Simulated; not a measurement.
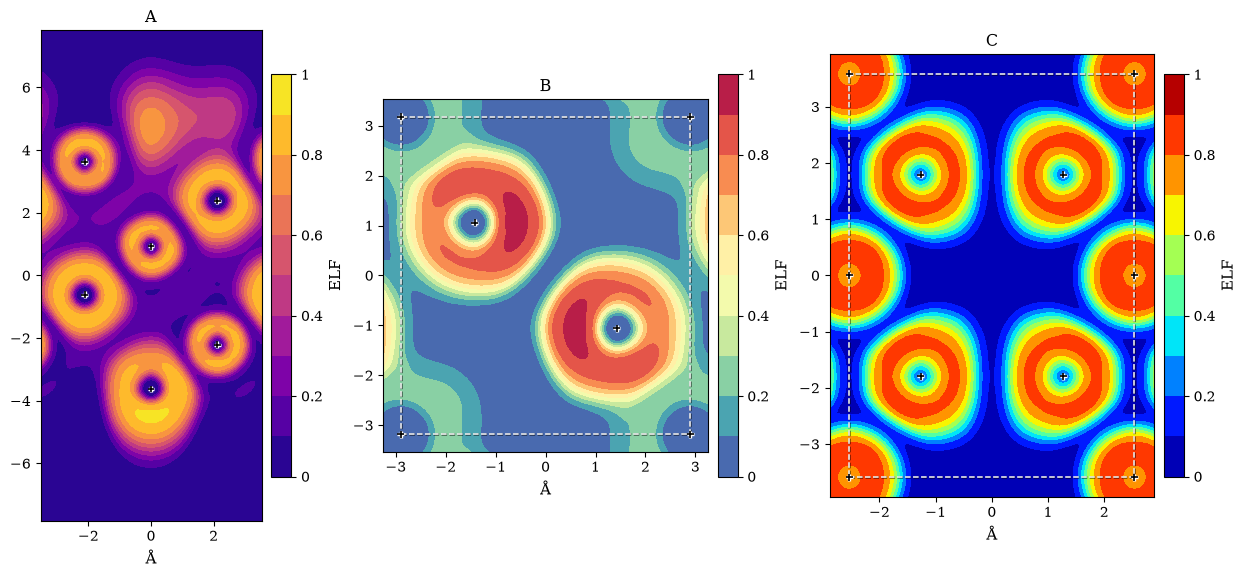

The electron localisation function of 3 systems, each on a plane through atoms (crosses mark nuclei in the plane).

All numbers below come from DFT PBE+D3(BJ), scalar-relativistic, plane waves, PAW.

System 1: HfO₂, the (110) plane of the conventional cell. Space group Fm-3m.

```cif
data_structure
_symmetry_space_group_name_H-M 'P 1'
_symmetry_Int_Tables_number 1
_cell_length_a 5.0729
_cell_length_b 5.0729
_cell_length_c 5.0729
_cell_angle_alpha 90.000
_cell_angle_beta 90.000
_cell_angle_gamma 90.000
_cell_volume 130.55
loop_
_atom_site_label
_atom_site_type_symbol
_atom_site_fract_x
_atom_site_fract_y
_atom_site_fract_z
_atom_site_occupancy
Hf1 Hf 0.00000 0.00000 0.00000 1
Hf2 Hf 0.50000 0.50000 0.00000 1
Hf3 Hf 0.50000 0.00000 0.50000 1
Hf4 Hf 0.00000 0.50000 0.50000 1
O1 O 0.25000 0.25000 0.25000 1
O2 O 0.75000 0.75000 0.25000 1
O3 O 0.75000 0.25000 0.75000 1
O4 O 0.25000 0.75000 0.75000 1
O5 O 0.75000 0.25000 0.25000 1
O6 O 0.25000 0.75000 0.25000 1
O7 O 0.25000 0.25000 0.75000 1
O8 O 0.75000 0.75000 0.75000 1
```

System 2: SnS₂, the (110) plane of the conventional cell. Space group P-3m1.

System 3: ZrS (slab), the (110) plane of the calculation cell, a cut from vacuum to vacuum. 

```cif
data_structure
_symmetry_space_group_name_H-M 'P 1'
_symmetry_Int_Tables_number 1
_cell_length_a 3.6697
_cell_length_b 3.6697
_cell_length_c 32.3643
_cell_angle_alpha 90.000
_cell_angle_beta 90.000
_cell_angle_gamma 120.000
_cell_volume 377.46
loop_
_atom_site_label
_atom_site_type_symbol
_atom_site_fract_x
_atom_site_fract_y
_atom_site_fract_z
_atom_site_occupancy
S1 S 0.74904 0.25096 0.56342 1
Zr1 Zr 0.08236 0.91764 0.60700 1
S2 S 0.41565 0.58435 0.65625 1
Zr2 Zr 0.74895 0.25105 0.70412 1
S3 S 0.08228 0.91772 0.74934 1
Zr3 Zr 0.41560 0.58440 0.78747 1
```

**Which map belongs to which system?**

Panel A is system 3, ZrS: the plane holds S and Zr. Zr–S (2.55 Å): the ELF peaks at about 0.85 in the valence shell of S, 0.8 Å from its nucleus, and is about 0.40 at the midpoint. Panel B is system 2, SnS₂: the plane holds Sn and S. Sn–S (2.58 Å): the ELF peaks at about 0.85 in the valence shell of S, 0.8 Å from its nucleus, and is about 0.55 at the midpoint. Panel C is system 1, HfO₂: the plane holds Hf and O. Hf–O (2.20 Å): the ELF peaks at about 0.85 in the valence shell of O, 0.6 Å from its nucleus, and drops to about 0.15 between the two atoms; no localised pair shows between them.

Wall-clock times: PBE+D3(BJ) cell relaxation (3 atoms), 2.6 s on 4 threads of Intel Xeon Platinum 8488C (Sapphire Rapids); PBE+D3(BJ) single point (2 runs, 3 to 6 atoms), 3.9 to 16 s each on 4 threads of Arm Neoverse V2. Launch command: `dft run input.yaml --threads 4 --pin off --max-ram 10240MiB --backend cpu --events-out ev --progress --plain --runs-dir out`. This isn't a like-for-like benchmark. The hosts were shared with other jobs. The program was a development build.
